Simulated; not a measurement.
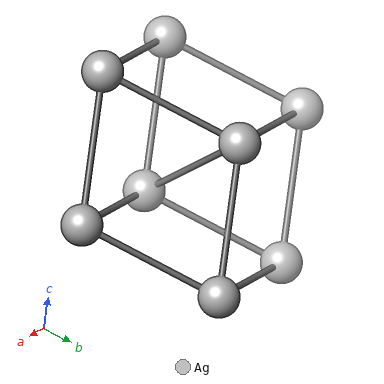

System: Ag, space group Im-3m (No. 229). The picture shows the cell.

Input of the run:
```
crystal:
  lattice:
    - [-1.6337061467, 1.6337061467, 1.6337061467]
    - [1.6337061467, -1.6337061467, 1.6337061467]
    - [1.6337061467, 1.6337061467, -1.6337061467]
  atoms:
    - { symbol: Ag, position: [0.0, 0.0, 0.0] }
basis:
  ecutwfc: 420
kpoints:
  mp_grid: { grid: [20, 20, 20] }
hamiltonian:
  xc: pbe
scf:
  occupations: { method: fermi_dirac, width: 0.15 }
output:
  forces: true
  stress: true
  eigenvalues: true
elastic:
  mode: relaxed_ion
  amplitude: 0.005
```

Command:
```bash
dft run input.yaml --threads 1 --pin off --max-ram 3072MiB --backend cpu --events-out ev --progress --plain --runs-dir out
```

Computed with an electronic-structure code: elastic stress-strain coefficients at zero temperature from small strains of the given cell, Voigt order xx yy zz yz xz xy, Cartesian axes of the cell vectors; plane waves with PAW datasets, Γ-centred k mesh. Level: PBE, no spin polarisation.

```
         setting        value
     wave cutoff       420 eV
          k mesh     20×20×20
     occupations  Fermi–Dirac
  smearing width      0.15 eV
            ions      relaxed
strain amplitude        0.005
```

Describe the result: the stiffness matrix in Voigt order.

Its least eigenvalue is negative (−13.2 GPa), so the crystal is mechanically unstable: C11 is less than C12.

Stiffness matrix C (GPa), Voigt order:
```tsv
	xx	yy	zz	yz	xz	xy
xx	96.4	109.6	109.6	0.0	0.0	0.0
yy	109.6	96.4	109.6	0.0	0.0	0.0
zz	109.6	109.6	96.4	0.0	0.0	0.0
yz	0.0	0.0	0.0	55.8	0.0	0.0
xz	0.0	0.0	0.0	0.0	55.8	0.0
xy	0.0	0.0	0.0	0.0	0.0	55.8
```

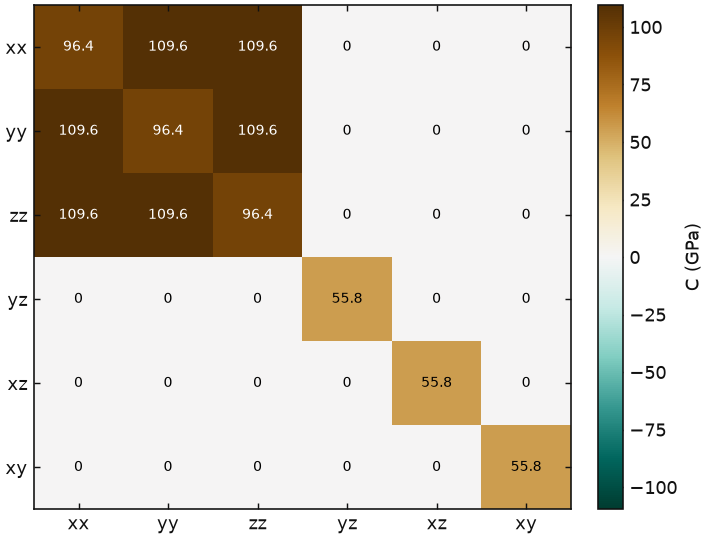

Note: metal sensitive to the k mesh.

Time and hardware: the PBE elastic-constant run behind this needed 64 s of wall time on one thread of Arm Neoverse V2, with a peak memory of 0.54 GiB. The host was shared, and the program was a development build.
